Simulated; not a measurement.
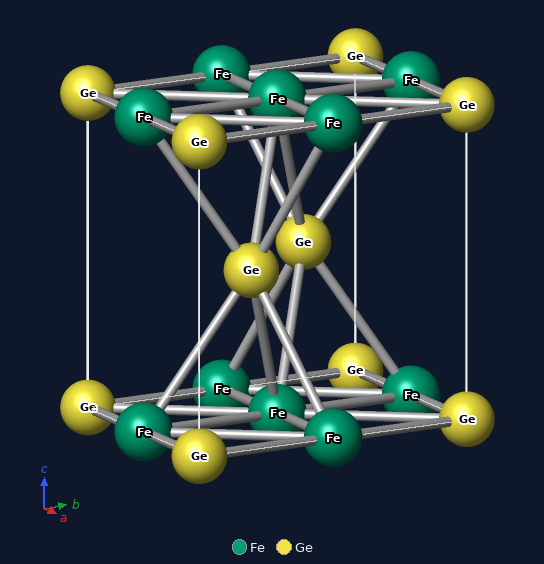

The structure above is drawn in ball-and-stick style and viewed slightly off an axis. The lines enclose the conventional unit cell; boundary atoms appear with their images.

The cell is given by a = 4.93 Å, b = 4.93 Å, c = 4.01 Å, α = 90.00°, β = 90.00°, γ = 120.00°.

### Read off the composition.

FeGe. The cell holds 3 Fe, 3 Ge, counting shared atoms by their share.

### Which space group does it belong to?

P6/mmm (No. 191), with Fe on 3f, Ge on 1a and Ge on 2d.

### What surrounds each Ge atom?

Each Ge has six Fe at about 2.5 Å.

### How far does the bonding extend?

The bonds build a three-dimensional framework.

It goes back to a structure listed in the Materials Project. It was relaxed at fixed volume with the program, DFT PBE, spin-orbit coupling, plane waves, PAW.

Time and hardware: the PBE fixed-volume relaxation with spin-orbit coupling behind this (6 atoms in its input) took 2.9 min (wall time) on 4 threads of Arm Neoverse V2, with a peak memory of 1.6 GiB. The host was shared, and the program was a development build.
